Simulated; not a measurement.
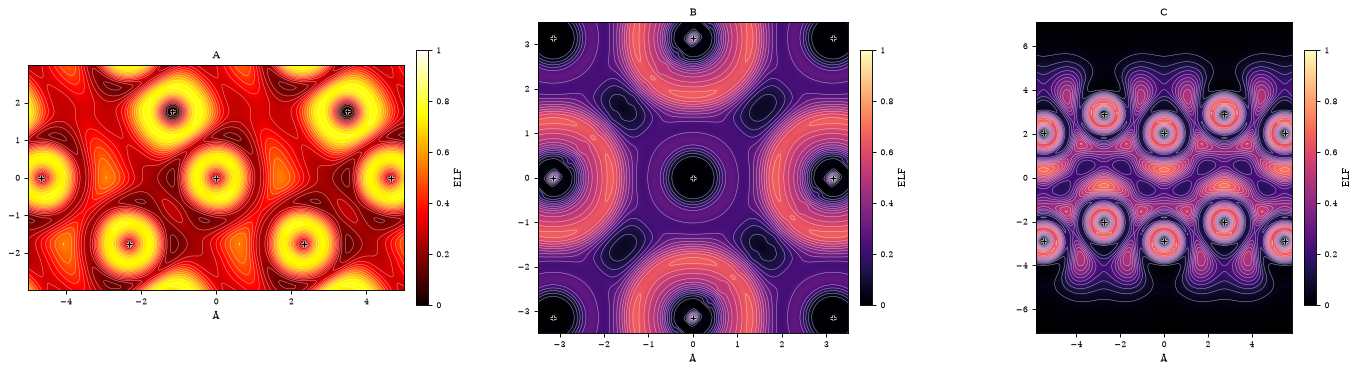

The electron localisation function of 3 systems, each on a plane through atoms (crosses mark nuclei in the plane).

Level of theory: DFT PBE, scalar-relativistic, plane waves, PAW.

System 1: Mo2C, the (110) plane of the conventional cell. Space group P-3m1; a cell that goes back to a database of computed crystals (as listed there, or changed since), not necessarily the ambient phase; computed without spin polarisation.

System 2: InTe, the (100) plane of the conventional cell. Space group Fm-3m; computed without spin polarisation.

```
CELL_PARAMETERS angstrom
6.28676 0.00000 0.00000
0.00000 6.28676 0.00000
0.00000 0.00000 6.28676
ATOMIC_POSITIONS crystal
In 0.00000 0.00000 0.00000
In 0.50000 0.50000 0.00000
In 0.50000 0.00000 0.50000
In 0.00000 0.50000 0.50000
Te 0.50000 0.00000 0.00000
Te 0.00000 0.50000 0.00000
Te 0.00000 0.00000 0.50000
Te 0.50000 0.50000 0.50000
```

System 3: Ti (slab), the (11̄0) plane of the calculation cell, a cut from vacuum to vacuum. Computed without spin polarisation.

Question: Which map belongs to which system?

Answer: Panel A is system 1, Mo2C: the plane holds Mo and C. Mo–C (2.12 Å): the ELF peaks at about 0.75 in the valence shell of C, 0.6 Å from its nucleus, and drops to about 0.25 between the two atoms. Panel B is system 2, InTe: the plane holds In and Te. In–Te (3.14 Å): the ELF peaks at about 0.65 in the valence shell of Te, 1.3 Å from its nucleus, and drops to about 0.20 between the two atoms. Panel C is system 3, Ti: the plane holds Ti. Ti–Ti (2.88 Å): the ELF is about 0.25 at the midpoint: no shared electron pair shows on this line.

Wall times: PBE single point (3 atoms), 6.8 s on 2 threads of AMD EPYC 9R45 (Zen 5); PBE cell relaxation (2 atoms), 13 s on one thread of Intel Xeon 6975P-C (Granite Rapids); PBE relaxation (6 atoms), 4.3 min on one thread of Intel Xeon Platinum 8488C (Sapphire Rapids). Launch command of the longest: `dft run input.yaml --threads 1 --pin off --max-ram 2560MiB --backend cpu --events-out ev --progress --plain --runs-dir out`. Each time covers all that its run computed. The hosts were shared with other jobs. The program was a development build.
